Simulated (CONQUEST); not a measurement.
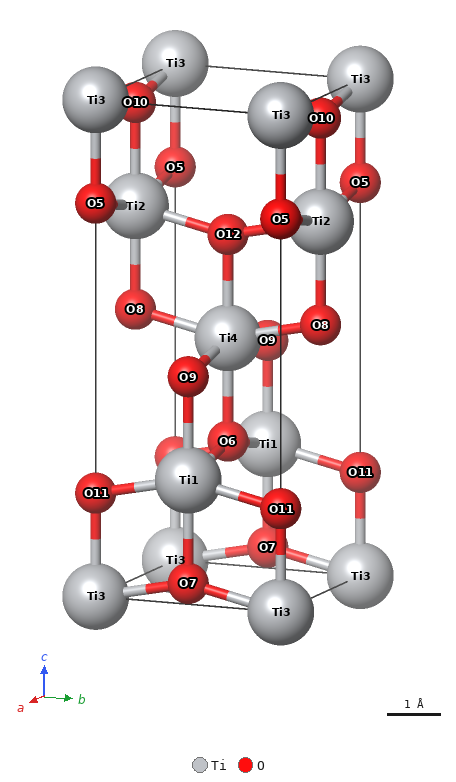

Figure 1. The structure as given in the input (ball-and-stick view of the cell of the calculation, seen slightly off an axis; atoms are numbered from 1 in the order of the input). Near neighbours in the crystal (not all of them lie inside the picture): Ti has 6 O at 1.96 to 2.01 Å; O has 3 Ti at 1.96 to 2.01 Å.

# Run report: TiO₂, geometry relaxation (part 1 of 2)

System: TiO₂ (I4₁/amd, 12 atoms in the cell).
Method: Kohn-Sham DFT of a periodic cell, LDA-VWN, PseudoDojo NC LDA (CONQUEST 1.3).

The structure derives from an entry of the Crystallography Open Database. The run did not end well. It belongs to a series of runs on one base structure; here: volume scaled by 1.04.

### Input
```
IO.Title TiO2
IO.Coordinates coords.dat
IO.FractionalAtomicCoords T
IO.Iprint 2
IO.Iprint_init 1
General.NumberOfSpecies 2
General.PseudopotentialType hamann
General.DistanceUnits A
General.FunctionalType -1007
General.DifferentFunctional T
AtomMove.TypeOfRun sqnm
AtomMove.FullStress T
Grid.GridCutoff 150
DM.SolutionMethod diagon
Diag.MPMesh T
Diag.GammaCentred T
Diag.MPMeshX 4
Diag.MPMeshY 4
Diag.MPMeshZ 2
Diag.kT 0.00367493
minE.SCTolerance 1e-6
SC.MaxIters 100
IO.AtomChargeOutput T
AtomMove.NumSteps 30
AtomMove.WriteExtXYZ T
AtomMove.OutputFreq 1
AtomMove.WriteXSF F
AtomMove.MaxForceTol 1e-3
IO.DumpChargeDensity T
IO.DumpTotPot T
%block ChemicalSpeciesLabel
1 47.880 Ti
2 16.000 O
%endblock
```

Run on 1 thread of Intel Xeon (Granite Rapids), 16 GiB of memory available, shared host.

Launched with:
```bash
Conquest
```

### What the program printed
```
Simulation cell dimensions:     3.8340 A  x     3.8340 A  x     9.6398 A

      Atomic coordinates (A )
         Atom         X         Y         Z  Species
            1    0.0000    3.6226    4.5541        1
            2    3.6226    0.0000   13.6624        1
            3    0.0000    0.0000    0.0000        1
            4    3.6226    3.6226    9.1083        1
            5    0.0000    0.0000   14.4257        2
            6    3.6226    3.6226    5.3174        2
            7    0.0000    3.6226    0.7633        2
            8    3.6226    0.0000    9.8716        2
            9    0.0000    3.6226    8.3450        2
           10    3.6226    0.0000   17.4533        2
           11    0.0000    0.0000    3.7909        2
           12    3.6226    3.6226   12.8992        2

         Monkhorst-Pack mesh:   4 x   4 x   2 gamma-centred
        This calculation includes non-local pseudopotentials,
         with a maximum core radius of      8.12936695

    Job title: TiO2
    Job to be run: SQNM atomic relaxation

    Ground state search:
      Support functions represented with PAO basis
      1:1 PAO to SF mapping
      Non-spin-polarised electrons
      Solving for the K matrix using diagonalisation
      Using Fermi-Dirac smearing

    Integration grid size:     40 x   40 x  108

    Integration grid spacing:  0.096 A  x 0.096 A  x 0.089 A

    Number of species:  2
    --------------------------------------------------------
    |   #  mass (au)  Charge (e)  SF Rad (A )  NSF  Label  |
    --------------------------------------------------------
    |   1     47.880      12.000        4.409   13  Ti     |
    |   2     16.000       6.000        2.684    9  O      |
    --------------------------------------------------------
          SCF tolerance:                 0.00000100
          SCF iterations:               100

    LibXC version:  6. 2. 2
    Using the LDA functional Slater exchange
    Using the LDA functional Vosko, Wilk & Nusair (VWN5)

           radial cut-off to be used is taken to be max PAO cut-off radius for this species:    8.129367

           greatest ang. mom. for making density from PAOs:  2

           radial cut-off to be used is taken to be max PAO cut-off radius for this species:    4.856058

           greatest ang. mom. for making density from PAOs:  2
    Minimum blocs/proc is     2700. Maximum blocs/proc is     2700
    set_atom_dens: In set_atomic_density, electrons :      96.000000000000
 matrix_size & matrix_size_padH =          124         124

    Screened ion int: energy:    -287.168427428843 Ha

    sqnm: starting SQNM atomic relaxation
    sqnm: Tolerance:   0.0010 Ha/A  Maximum steps:   30
      PulayMixSC: Starting Pulay mixing, A_up =  0.500 A_dn =  0.500
      PulayMixSC: Spin non-polarised calculation.
          Harris-Foulkes Energy            :      -370.654095515901531 Ha
      PulayMixSC: Pulay iteration     1 residual:              0.70536E-02
          Harris-Foulkes Energy            :      -370.928150351141142 Ha
          Free Energy (E-TS)               :      -370.939700861381880 Ha
      PulayMixSC: Pulay iteration     2 residual:              0.15526E-01
          Harris-Foulkes Energy            :      -370.161665086726543 Ha
      PulayMixSC: Pulay iteration     3 residual:              0.33553E-02
          Harris-Foulkes Energy            :      -370.057315552324894 Ha
      PulayMixSC: Pulay iteration     4 residual:              0.16387E-02
          Harris-Foulkes Energy            :      -370.027896192709932 Ha
          Free Energy (E-TS)               :      -370.027900856932092 Ha
      PulayMixSC: Pulay iteration     5 residual:              0.28996E-03
          Harris-Foulkes Energy            :      -370.027351578693469 Ha
          Free Energy (E-TS)               :      -370.027355640977873 Ha
      PulayMixSC: Pulay iteration     6 residual:              0.22261E-03
          Harris-Foulkes Energy            :      -370.026876704430947 Ha
          Free Energy (E-TS)               :      -370.026879213160953 Ha
      PulayMixSC: Pulay iteration     7 residual:              0.44832E-05
          Harris-Foulkes Energy            :      -370.026877164723430 Ha
          Free Energy (E-TS)               :      -370.026879701192399 Ha
      PulayMixSC: Pulay iteration     8 residual:              0.69626E-05
          Harris-Foulkes Energy            :      -370.026877055553541 Ha
          Free Energy (E-TS)               :      -370.026879551204559 Ha
      PulayMixSC: Pulay iteration     9 residual:              0.32192E-06
      PulayMixSC: Reached SCF tolerance of  0.32192E-06 after      9 iterations
      | Number of electrons      =        95.999983
      | GS Energy as E-(1/2)TS   =      -370.026878303379021 Ha
      | Free Energy as E-TS      =      -370.026879551204559 Ha
      |* Harris-Foulkes energy   =      -370.026877055553541 Ha
      |* DFT total energy        =      -370.026877054636657 Ha

      force: Forces on atoms (Ha/A )
      force:  Atom   X              Y              Z
      force:     1  -0.0000000000  -0.0000000000  -0.0000000000
      force:     2  -0.0000000000   0.0000000000   0.0000000000
      force:     3  -0.0000000000  -0.0000000000   0.0000000000
      force:     4  -0.0000000000  -0.0000000000  -0.0000000000
      force:     5  -0.0000000000  -0.0000000000   0.0096471421
      force:     6  -0.0000000000  -0.0000000000   0.0096471421
      force:     7  -0.0000000000  -0.0000000000   0.0096471421
      force:     8  -0.0000000000  -0.0000000000   0.0096471421
      force:     9  -0.0000000000  -0.0000000000  -0.0096471421
      force:    10  -0.0000000000  -0.0000000000  -0.0096471421
      force:    11   0.0000000000  -0.0000000000  -0.0096471421
      force:    12  -0.0000000000  -0.0000000000  -0.0096471421

      force: Maximum force :        0.00964714(Ha/A ) on atom         7 in z direction
      force: Force Residual:        0.00787686 Ha/A
      force: Total stress:         10.76448957     0.00000000     0.00000000 GPa
                             0.00000000    10.76448957     0.00000000
                             0.00000000     0.00000000    10.70095536
      force: Average pressure:    -10.74331150 GPa

      get_E_and_F: Change in energy during last step of electronic optimisation:  0.10917E-06

    GeomOpt - Iter:    0 MaxF:   0.00964714 Ha/A  E:    -370.02687706 Ha dE:     0.00000000 Ha

      back_lm: Initial energy is      -370.026877 Ha
      PulayMixSC: Starting Pulay mixing, A_up =  0.500 A_dn =  0.500
      PulayMixSC: Spin non-polarised calculation.
          Harris-Foulkes Energy            :      -370.027075251583483 Ha
          Free Energy (E-TS)               :      -370.027077624257288 Ha
      PulayMixSC: Pulay iteration     1 residual:              0.11210E-04
          Harris-Foulkes Energy            :      -370.027074964447479 Ha
          Free Energy (E-TS)               :      -370.027077428688585 Ha
      PulayMixSC: Pulay iteration     2 residual:              0.12558E-04
          Harris-Foulkes Energy            :      -370.027074549021563 Ha
          Free Energy (E-TS)               :      -370.027076940497977 Ha
      PulayMixSC: Pulay iteration     3 residual:              0.33516E-05
          Harris-Foulkes Energy            :      -370.027074550482496 Ha
          Free Energy (E-TS)               :      -370.027076950456831 Ha
      PulayMixSC: Pulay iteration     4 residual:              0.28267E-06
      PulayMixSC: Reached SCF tolerance of  0.28267E-06 after      4 iterations
      | Number of electrons      =        95.999991
      | GS Energy as E-(1/2)TS   =      -370.027075750469635 Ha
      | Free Energy as E-TS      =      -370.027076950456831 Ha
      |* Harris-Foulkes energy   =      -370.027074550482496 Ha
      |* DFT total energy        =      -370.027074549549297 Ha
      get_E_and_F: Change in energy during last step of electronic optimisation: -0.14609E-08

      force: Forces on atoms (Ha/A )
      force:  Atom   X              Y              Z
      force:     1  -0.0000000000  -0.0000000000  -0.0000000001
      force:     2  -0.0000000000  -0.0000000000   0.0000000001
      force:     3  -0.0000000000  -0.0000000000   0.0000000000
      force:     4  -0.0000000000  -0.0000000000  -0.0000000000
      force:     5  -0.0000000000  -0.0000000000  -0.3420324912
      force:     6  -0.0000000000  -0.0000000000  -0.3420324912
      force:     7  -0.0000000000  -0.0000000000  -0.3420324912
      force:     8  -0.0000000000  -0.0000000000  -0.3420324912
      force:     9  -0.0000000000  -0.0000000000   0.3420324912
      force:    10  -0.0000000000  -0.0000000000   0.3420324912
      force:    11  -0.0000000000  -0.0000000000   0.3420324912
      force:    12  -0.0000000000  -0.0000000000   0.3420324912

      force: Maximum force :        0.34203249(Ha/A ) on atom         6 in z direction
      force: Force Residual:        0.27926836 Ha/A
      force: Total stress:      -4582.66836813    -0.00000000     0.00000000 GPa
                             0.00000000 -4582.66836813     0.00000000
                             0.00000000     0.00000000 -4583.75500054
      force: Average pressure:   4583.03057894 GPa

      back_lm: Exit after    1 iterations with energy      -370.027075 Ha

      Simulation cell dimensions:     3.8340 A  x     3.8340 A  x     9.6398 A

      Atomic coordinates (A )
         Atom         X         Y         Z  Species
            1   -0.0000    3.6226    4.5541        1
            2    3.6226    0.0000   13.6624        1
            3   -0.0000   -0.0000    0.0000        1
            4    3.6226    3.6226    9.1083        1
            5   -0.0000   -0.0000   14.4308        2
            6    3.6226    3.6226    5.3225        2
            7   -0.0000    3.6226    0.7684        2
            8    3.6226   -0.0000    9.8767        2
            9   -0.0000    3.6226    8.3399        2
           10    3.6226   -0.0000   17.4482        2
           11    0.0000   -0.0000    3.7858        2
           12    3.6226    3.6226   12.8941        2
    sqnm: search direction has magnitude          0.00416660

    GeomOpt - Iter:    1 MaxF:   0.34203249 Ha/A  E:    -370.02707455 Ha dE:    -0.00019749 Ha

    Force Residual:              0.27926836 Ha/A
    Maximum force:               0.34203249 Ha/A
    Force tolerance:             0.00188973 Ha/A
    Energy change:              -0.00019749 Ha
      single_step: initial energy is      -370.027075 Ha
      PulayMixSC: Starting Pulay mixing, A_up =  0.500 A_dn =  0.500
      PulayMixSC: Spin non-polarised calculation.
          Harris-Foulkes Energy            :      -370.026877527787292 Ha
          Free Energy (E-TS)               :      -370.026880050545230 Ha
      PulayMixSC: Pulay iteration     1 residual:              0.10686E-04
          Harris-Foulkes Energy            :      -370.026878414621251 Ha
          Free Energy (E-TS)               :      -370.026880853271905 Ha
      PulayMixSC: Pulay iteration     2 residual:              0.11327E-04
          Harris-Foulkes Energy            :      -370.026876632805738 Ha
          Free Energy (E-TS)               :      -370.026879141739869 Ha
      PulayMixSC: Pulay iteration     3 residual:              0.34896E-05
          Harris-Foulkes Energy            :      -370.026877132547725 Ha
          Free Energy (E-TS)               :      -370.026879627458015 Ha
      PulayMixSC: Pulay iteration     4 residual:              0.28123E-06
      PulayMixSC: Reached SCF tolerance of  0.28123E-06 after      4 iterations
      | Number of electrons      =        95.999984
      | GS Energy as E-(1/2)TS   =      -370.026878380002870 Ha
      | Free Energy as E-TS      =      -370.026879627458015 Ha
      |* Harris-Foulkes energy   =      -370.026877132547725 Ha
      |* DFT total energy        =      -370.026877131598212 Ha
      get_E_and_F: Change in energy during last step of electronic optimisation: -0.49974E-06
      back_lm: Initial energy is      -370.027075 Ha
      PulayMixSC: Starting Pulay mixing, A_up =  0.500 A_dn =  0.500
      PulayMixSC: Spin non-polarised calculation.
          Harris-Foulkes Energy            :      -370.007068063326301 Ha
          Free Energy (E-TS)               :      -370.007083699532416 Ha
      PulayMixSC: Pulay iteration     1 residual:              0.40360E-03
          Harris-Foulkes Energy            :      -370.007326643658303 Ha
          Free Energy (E-TS)               :      -370.007331508050299 Ha
      PulayMixSC: Pulay iteration     2 residual:              0.41569E-03
          Harris-Foulkes Energy            :      -370.006036948219617 Ha
          Free Energy (E-TS)               :      -370.006050588493565 Ha
      PulayMixSC: Pulay iteration     3 residual:              0.14281E-03
          Harris-Foulkes Energy            :      -370.005895833430202 Ha
          Free Energy (E-TS)               :      -370.005907295098609 Ha
      PulayMixSC: Pulay iteration     4 residual:              0.10528E-04
          Harris-Foulkes Energy            :      -370.005895421273522 Ha
          Free Energy (E-TS)               :      -370.005906904930441 Ha
      PulayMixSC: Pulay iteration     5 residual:              0.16650E-05
          Harris-Foulkes Energy            :      -370.005895387010128 Ha
          Free Energy (E-TS)               :      -370.005906869575938 Ha
      PulayMixSC: Pulay iteration     6 residual:              0.18624E-06
      PulayMixSC: Reached SCF tolerance of  0.18624E-06 after      6 iterations
      | Number of electrons      =        95.999984
      | GS Energy as E-(1/2)TS   =      -370.005901128293033 Ha
      | Free Energy as E-TS      =      -370.005906869575938 Ha
      |* Harris-Foulkes energy   =      -370.005895387010128 Ha
      |* DFT total energy        =      -370.005895386013265 Ha
      get_E_and_F: Change in energy during last step of electronic optimisation:  0.34263E-07
      PulayMixSC: Starting Pulay mixing, A_up =  0.500 A_dn =  0.500
      PulayMixSC: Spin non-polarised calculation.
          Harris-Foulkes Energy            :      -370.021215970634103 Ha
          Free Energy (E-TS)               :      -370.021221714721435 Ha
      PulayMixSC: Pulay iteration     1 residual:              0.18283E-03
          Harris-Foulkes Energy            :      -370.021278431587973 Ha
          Free Energy (E-TS)               :      -370.021281452905953 Ha
      PulayMixSC: Pulay iteration     2 residual:              0.19410E-03
          Harris-Foulkes Energy            :      -370.020994963058001 Ha
          Free Energy (E-TS)               :      -370.021000219970404 Ha
      PulayMixSC: Pulay iteration     3 residual:              0.60410E-04
          Harris-Foulkes Energy            :      -370.020971135911907 Ha
          Free Energy (E-TS)               :      -370.020975704551518 Ha
      PulayMixSC: Pulay iteration     4 residual:              0.46997E-05
          Harris-Foulkes Energy            :      -370.020971008623292 Ha
          Free Energy (E-TS)               :      -370.020975579212120 Ha
      PulayMixSC: Pulay iteration     5 residual:              0.83223E-06
      PulayMixSC: Reached SCF tolerance of  0.83223E-06 after      5 iterations
      | Number of electrons      =        96.000053
      | GS Energy as E-(1/2)TS   =      -370.020973293917734 Ha
      | Free Energy as E-TS      =      -370.020975579212120 Ha
      |* Harris-Foulkes energy   =      -370.020971008623292 Ha
      |* DFT total energy        =      -370.020971000971599 Ha
      get_E_and_F: Change in energy during last step of electronic optimisation:  0.12729E-06
      PulayMixSC: Starting Pulay mixing, A_up =  0.500 A_dn =  0.500
      PulayMixSC: Spin non-polarised calculation.
          Harris-Foulkes Energy            :      -370.024912091023680 Ha
          Free Energy (E-TS)               :      -370.024915632896807 Ha
      PulayMixSC: Pulay iteration     1 residual:              0.85903E-04
          Harris-Foulkes Energy            :      -370.024927158900823 Ha
          Free Energy (E-TS)               :      -370.024929690694250 Ha
      PulayMixSC: Pulay iteration     2 residual:              0.92244E-04
          Harris-Foulkes Energy            :      -370.024862965232444 Ha
          Free Energy (E-TS)               :      -370.024866337293588 Ha
```
